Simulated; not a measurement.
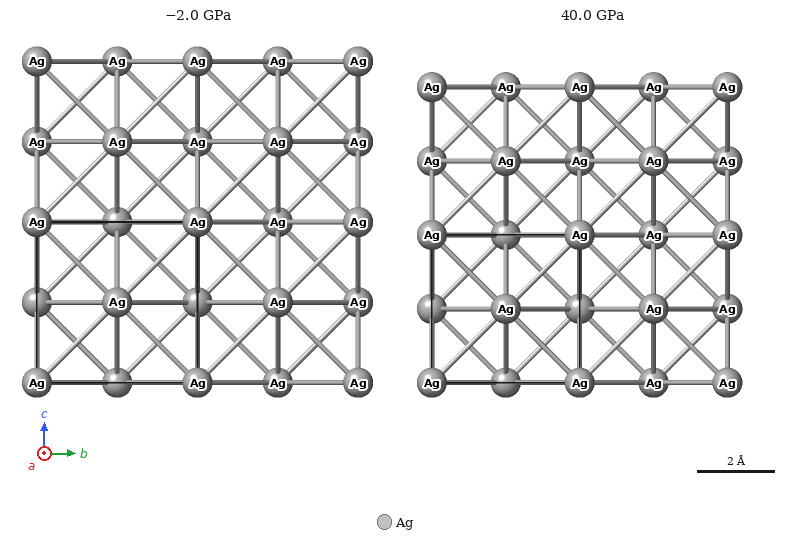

Crystalline Ag (set up in Fm-3m), relaxed (cell and atoms) at several target pressures. The picture shows the first and the last member. A ball-and-stick model of the conventional cell (4 times the calculation's cell), repeated 1 × 2 × 2 with one cell outlined, seen along the a axis. Lengths and directions refer to the drawn axes.

Computed with an electronic-structure code: DFT PBE, scalar-relativistic, plane waves, PAW. Set-up: plane-wave cutoff 420 eV; k-point mesh 18 × 18 × 18; occupations gaussian; smearing width 0.1 eV; no spin polarisation; cell and atoms relaxed; force threshold 0.008 eV/Å.

```tsv
pressure (GPa)	volume (Å³/atom)	a (Å)
−2.0	18.256	4.180
0.0	17.836	4.147
2.0	?	?
5.0	17.010	4.082
10.0	16.383	4.032
20.0	15.450	3.954
40.0	14.211	3.845
```

### One row is withheld. What does the calculation give there?

Murnaghan's form V = V₀(1 + B′P/B₀)^(−1/B′), with V₀ = 17.836 Å³ from the row at zero pressure, fits the other rows with B₀ = 93.9 GPa and B′ = 5.08 (largest miss 0.013 Å³). At 2.0 GPa it gives 17.836 × (1 + 5.08 × 2.0/93.9)^(−1/5.08) = 17.479 Å³ per atom. The calculation gives 17.472 Å³/atom (a = 4.119 Å). The estimate is 0.007 Å³/atom too high. From the first member to the last: Ag–Ag 2.956 → 2.719 Å.

The whole series:

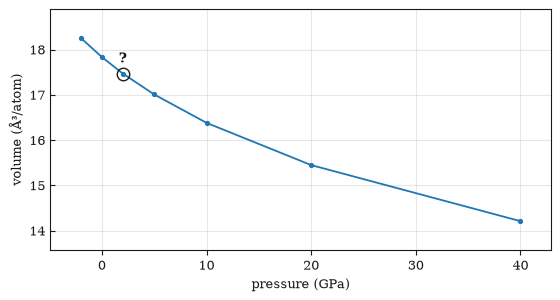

Cost: 7 of the runs behind this took 8 to 13 s of wall time each (median 8.2 s), on one thread of Arm Neoverse V2. Of these: PBE cell relaxation, 13 s. Launch command: `dft run input.yaml --threads 1 --pin off --max-ram 2560MiB --backend cpu --events-out ev --progress --plain --runs-dir out`. The hosts were shared, and the program was a development build.
